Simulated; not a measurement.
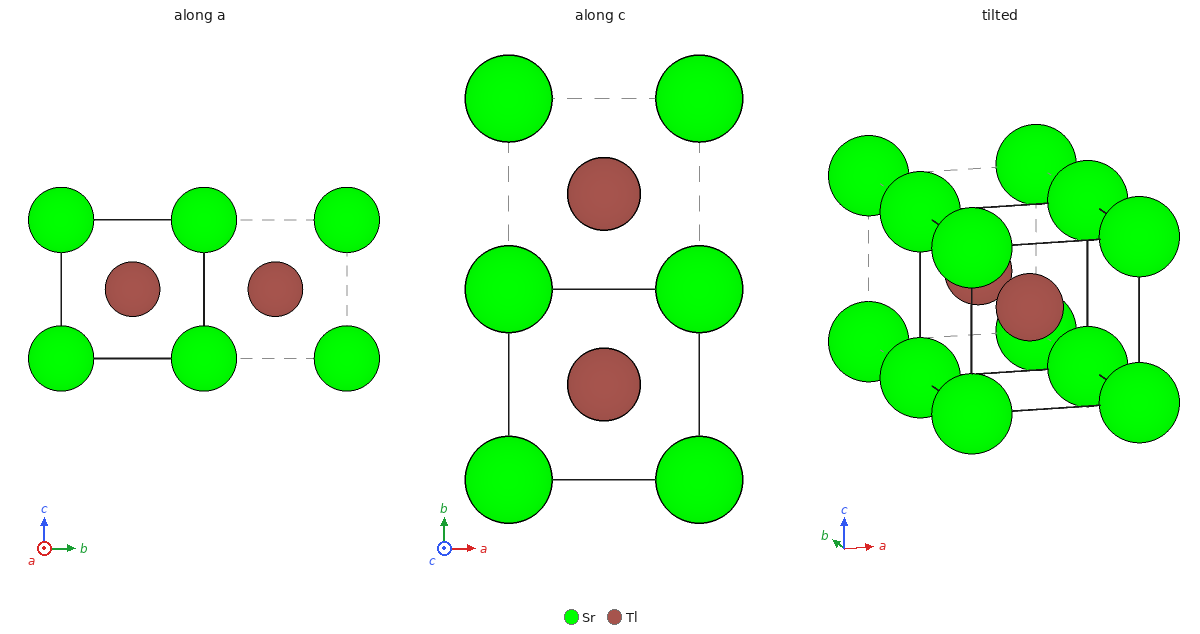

Spheres-only representation of a periodic structure, projected along the a axis, along the c axis and slightly off an axis. 1×2×1 cells are drawn; the solid outline is the conventional unit cell. Cell: a = 4.032 Å, b = 4.032 Å, c = 3.911 Å, α = 90.00°, β = 90.00°, γ = 90.00°.

- Chemical formula SrTl.
- Space group P4/mmm (No. 123), lattice primitive tetragonal.
- In the cell are 1 Sr, 1 Tl, which makes 1 formula unit.

Provenance: a structure as deposited in the Crystallography Open Database. The cell was then strained or its atoms displaced on purpose. The program was used for an electronic-structure calculation on it.

Timing: the r2SCAN single point behind this (2 atoms in its input) took 30 s of wall time on one thread (processor not recorded). The program was a development build.
